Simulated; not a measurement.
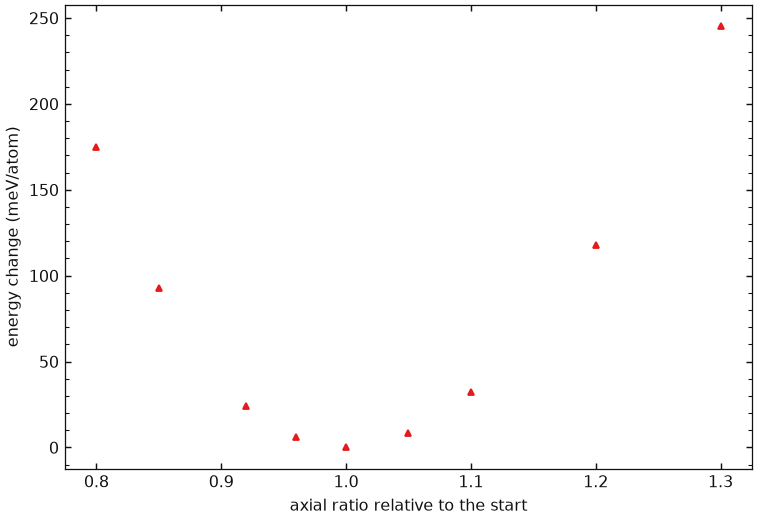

The plot gives the computed energy change against relative axial ratio.

Computed with an electronic-structure code: deformation of a crystal at fixed volume, lengths along the axis scaled against those across it, fractional coordinates fixed, by plane-wave density functional theory with PAW datasets, free energies less that of the undisturbed cell, pressure positive in compression; scalar-relativistic. Level: PBE, no spin polarisation.

Question: For which of these solids was it computed?
A. TiRh, Pm-3m (No. 221), 15.1 Å³/atom, path tetragonal
B. LiGaO₂, R-3m (No. 166), 8.8 Å³/atom, path axial
C. SrAlGeH, P3m1 (No. 156), 19.6 Å³/atom, path axial

Answer: C, SrAlGeH: energy change from 0 meV/atom to 245 meV/atom. The others give: TiRh, energy change from −12 meV/atom to 431 meV/atom; LiGaO₂, energy change from 0 meV/atom to 387 meV/atom.

For LiGaO₂, limits of the calculation: reference crystal is not relaxed; the atomic fractions, and in a volume scan the shape, are frozen while scaling, which makes layered, chain and framework solids too stiff.

For SrAlGeH, limits of the calculation: gap closes along the scan on a mesh chosen for the insulator; odd k mesh can miss points on the zone edge; reference crystal is not relaxed; the atomic fractions, and in a volume scan the shape, are frozen while scaling, which makes layered, chain and framework solids too stiff.

For TiRh, limits of the calculation: reference crystal is not relaxed.

Cost: 24 of the runs behind this (PBE single point; inputs of 2 to 4 atoms) took 5.9 to 20 s of wall time each (median 10 s), on one thread (processor not recorded). The program was a development build.
